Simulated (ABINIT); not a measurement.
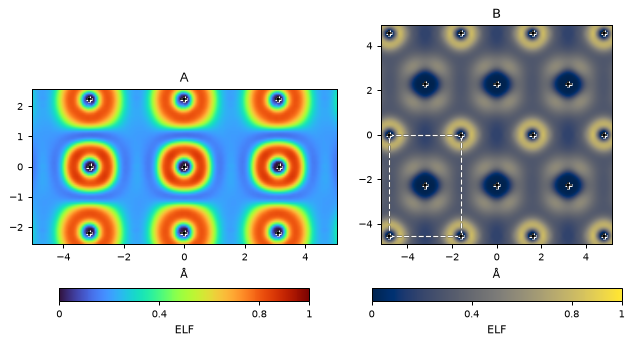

The ELF of 2 systems, each on a plane through atoms (crosses mark nuclei in the plane).

Level of theory: Kohn-Sham DFT of a periodic cell, PBEsol, PseudoDojo NC SR PBEsol v0.4.1 standard in ABINIT.

System 1: TaN, the (11̄0) plane of the conventional cell. Space group P1; a cell that goes back to a database of computed crystals (as listed there, or changed since), not necessarily the ambient phase; not relaxed (largest force 0.8 eV/Å); computed pressure about −9 GPa in this cell.

```
Ta N
1.0
    -2.21132    0.00000   -2.21132
    -2.21132    2.21132    0.00000
     0.00000    2.21132   -2.21132
Ta N
1 1
Direct
  0.47328 0.51353 0.52898
  0.01191 0.98710 0.01569
```

System 2: AlAu, the (101) plane of the conventional cell. Space group Pm-3m; a cell that goes back to a database of computed crystals (as listed there, or changed since), not necessarily the ambient phase; computed pressure about −5 GPa in this cell.

> Match each panel to its system.

Panel A is system 1, TaN: the plane holds Ta and N. Ta–Ta (3.13 Å): the ELF is about 0.20 at the midpoint: no localised pair shows between them. Panel B is system 2, AlAu: the plane holds Au and Al. Al–Au (2.79 Å): the ELF is about 0.40 at the midpoint.

Of two timed runs behind this (PBEsol single point; inputs of 2 atoms), the shorter took 56 s of wall time and the longer 5.6 min, on one thread of Arm Neoverse N1 or Arm Neoverse V2. Launch command: `abinit run.abi > log 2>&1`. The hosts were shared with other jobs.
